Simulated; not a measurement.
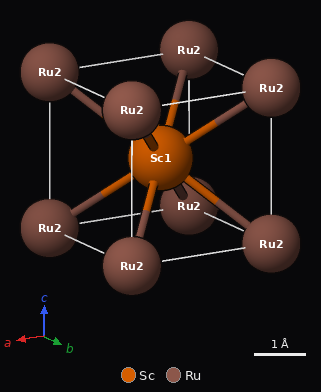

Crystalline ScRu (set up in Pm-3m), before the relaxation. A ball-and-stick model of the cell of the calculation, seen from a free direction.

Method: DFT PBEsol, scalar-relativistic, plane waves, PAW.

Input
```yaml
crystal:
  lattice:
    - [3.1985335, 0.0, 0.0]
    - [0.0, 3.1985335, 0.0]
    - [0.0, 0.0, 3.1985335]
  atoms:
    - { symbol: Sc, position: [0.5, 0.5, 0.5] }
    - { symbol: Ru, position: [0.0, 0.0, 0.0] }
basis:
  ecutwfc: 420
kpoints:
  mp_grid: { grid: [14, 14, 14] }
hamiltonian:
  xc: pbesol
scf:
  occupations: { method: gaussian, width: 0.1 }
output:
  forces: true
  stress: true
  eigenvalues: true
relax:
  adjacent_minimum: "off"
  f_tol: 0.005
  max_steps: 80
  cell: { stress_tol: 0.05 }
```

> What does the optimiser find from here?

The atoms keep their places relative to the cell (all moves are under 0.005 Å). Cell: a = b = c 3.199 → 3.167 Å (−1.0 %). Volume −3.0 %. Among the contacts that change: Sc1–Sc1 3.199 → 3.167 Å, Sc1–Ru2 2.770 → 2.742 Å. The space group stays Pm-3m (No. 221). Over 2 accepted moves (4 points after the start) the energy falls by 13.7 meV per cell of the calculation. All forces vanish by symmetry, so only the cell relaxes. Pressure: −4.40 GPa at the start and 0.02 GPa at the end. The line search rejected the trial step at point 1 of the run. At 1 point the geometry stayed and the basis and grid were re-selected for the new cell (energy shift of 0.2 meV per cell of the calculation at most each time).

History of the run:

| step | E − E(0), meV/atom | pressure, GPa | volume, Å³/atom | note |
| --- | --- | --- | --- | --- |
| 0 | 0.00 | -4.40 | 16.361 |  |
| 1 | 1.91 | 5.61 | 15.352 | rejected |
| 2 | -6.90 | -0.25 | 15.902 |  |
| 3 | -6.92 | 0.01 | 15.875 |  |
| 4 | -6.83 | 0.02 | 15.875 | same geometry, new basis |

After the run, drawn alike:

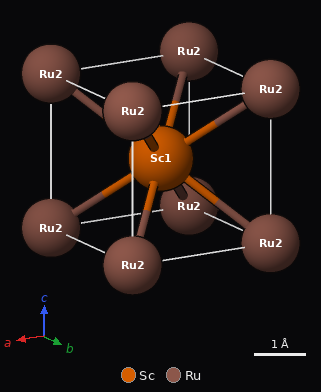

Cost: a run of the PBEsol cell relaxation behind this (2 atoms in its input) took 21 s of wall time on one thread (processor not recorded). The program was a development build.
